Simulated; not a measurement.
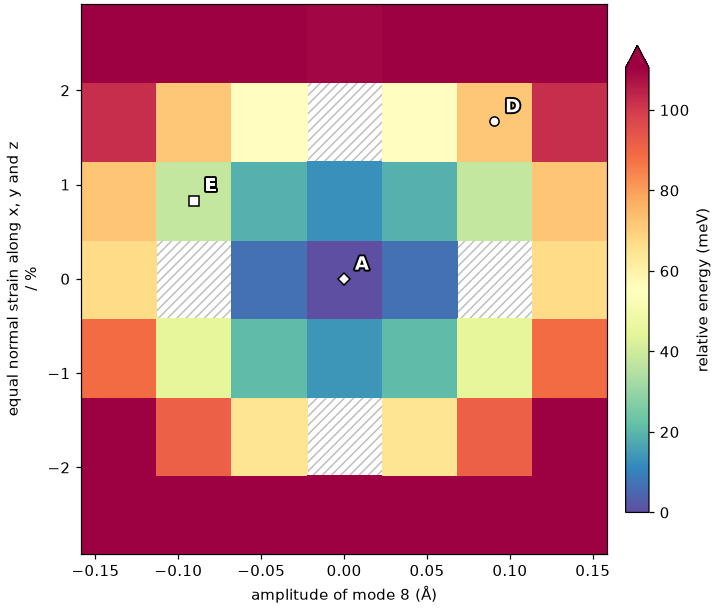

SrO (Fm-3m, No. 225; 4 atoms in the cell). 
- The energy is mapped over a normal mode and a strain (zone-centre modes of the 4-atom cell of this scan, which folds in the wave vector (0, 0, 1/2) of the primitive cell) (x, y and z along the cube axes).
- First axis: amplitude of mode 8 (217 cm⁻¹), largest displacement in the unstrained cell. Second axis: equal normal strain along x, y and z.
- Nothing is relaxed (the pattern is fixed in fractional coordinates).
- Grid: 7 × 7 points; 25 points were computed and 20 follow by symmetry. At 4 points there is no value.
- Points are written as (first, second).
- Energies are in meV per cell, from the lowest grid point.
- Level of theory: DFT LDA, scalar-relativistic, plane waves, PAW. Settings: cutoff 520 eV, k-mesh 9×9×8 in the order of the run's cell vectors, gaussian smearing 0.05 eV, no spin polarisation.

Drawn: one coloured cell a grid point, one colour for all values above the top of the scale, hatched blanks where no value was computed, lettered points.

Q: Is A the lowest point of the computed grid?

A: Yes. A, at (0.000 Å, 0.00 %), has the lowest energy of the grid.

Q: Rank the lettered points by energy, lowest first.

A: A (0 meV), E (38 meV), D (72 meV).

The run behind this (4 atoms in its input) needed 21 min (wall time) on one thread of Arm Neoverse N1. The command was `dft run input.yaml --threads 1 --pin off --max-ram 2048MiB --backend cpu --events-out ev --progress --plain --runs-dir out`. The host was shared with other jobs. The program was a development build.
